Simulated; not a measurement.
System: W₃O, space group Pm-3n (No. 223).

Starting cell:
```yaml
crystal:
  lattice:
    - [4.88450, 0.00000, 0.00000]
    - [0.00000, 4.88450, 0.00000]
    - [0.00000, 0.00000, 4.88450]
  atoms:
    - { symbol: W, position: [0.50000, 0.75000, 0.00000] }
    - { symbol: W, position: [0.00000, 0.50000, 0.75000] }
    - { symbol: W, position: [0.25000, 0.00000, 0.50000] }
    - { symbol: W, position: [0.50000, 0.25000, 0.00000] }
    - { symbol: W, position: [0.00000, 0.50000, 0.25000] }
    - { symbol: W, position: [0.75000, 0.00000, 0.50000] }
    - { symbol: O, position: [0.50000, 0.50000, 0.50000] }
    - { symbol: O, position: [0.00000, 0.00000, 0.00000] }
```

How it was computed, with an electronic-structure code: all atoms of one element of a crystal moved along a line, all else fixed, by plane-wave density functional theory with PAW datasets, free energies less that of the undisturbed cell, pressure positive in compression; scalar-relativistic. Level: PBE, no spin polarisation.

wave cutoff 420 eV; k mesh 8×8×8; occupations Gaussian; smearing width 0.15 eV; k shift (0, 0, 0) (mesh steps); start relaxed; moved element W; direction (0, 1, 0) (Cartesian unit vector).

The points at displacement −0.075, −0.025, 0.05 and 0.1 follow from computed ones by symmetry.

Describe the result: the energy change, force along the direction (sum over moved atoms) and pressure against displacement. The displacement takes the values −0.1000, −0.0750, −0.0500, −0.0250, 0.0000, 0.0250, 0.0375, 0.0500, 0.0625, 0.0750, 0.0875, 0.1000 Å.

The energy falls on both sides, so the starting structure is a maximum along this path and is unstable to this distortion. The energy change is −0.0424 eV/cell at displacement −0.1000 Å and −0.0424 eV/cell at 0.1000 Å; the lowest computed point is at displacement −0.1000 Å (−0.0424 eV/cell), at the edge of the range, so the minimum may lie beyond it; the curve passes over a maximum at 0.0000 Å (0.0000 eV/cell). The force along the direction (sum over moved atoms) rises from −0.85 eV/Å at displacement −0.1000 Å to 0.85 eV/Å at 0.1000 Å, and changes sign near 0.000 Å. The pressure goes from 0.059 GPa at displacement −0.1000 Å to 0.059 GPa at 0.1000 Å, not monotonically, with a low of −0.008 GPa at 0.0000 Å, and changes sign near −0.033 Å and 0.035 Å. The harmonic force constant k (E = k x²/2 near the start) is −8.49 eV/Å².

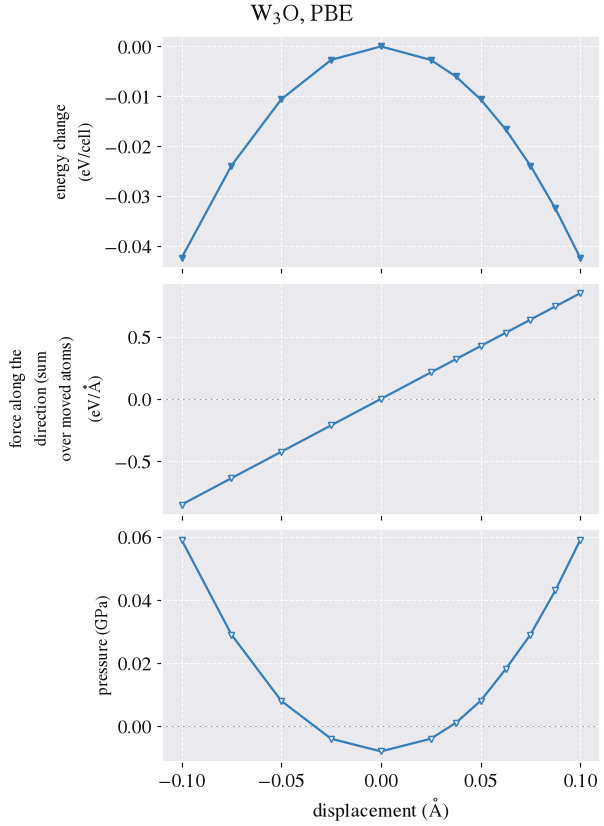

Note: no spin polarisation, a magnetic state may lie lower.

Time and hardware: 8 of the runs behind this (PBE single point; inputs of 8 atoms) needed 20 to 75 s of wall time each (median 61 s), on 2 threads of AMD EPYC (Zen 3). Launch command: `dft run input.yaml --threads 2 --pin off --max-ram 5120MiB --backend cpu --events-out ev --progress --plain --runs-dir out`. The hosts were shared with other jobs. The program was a development build.
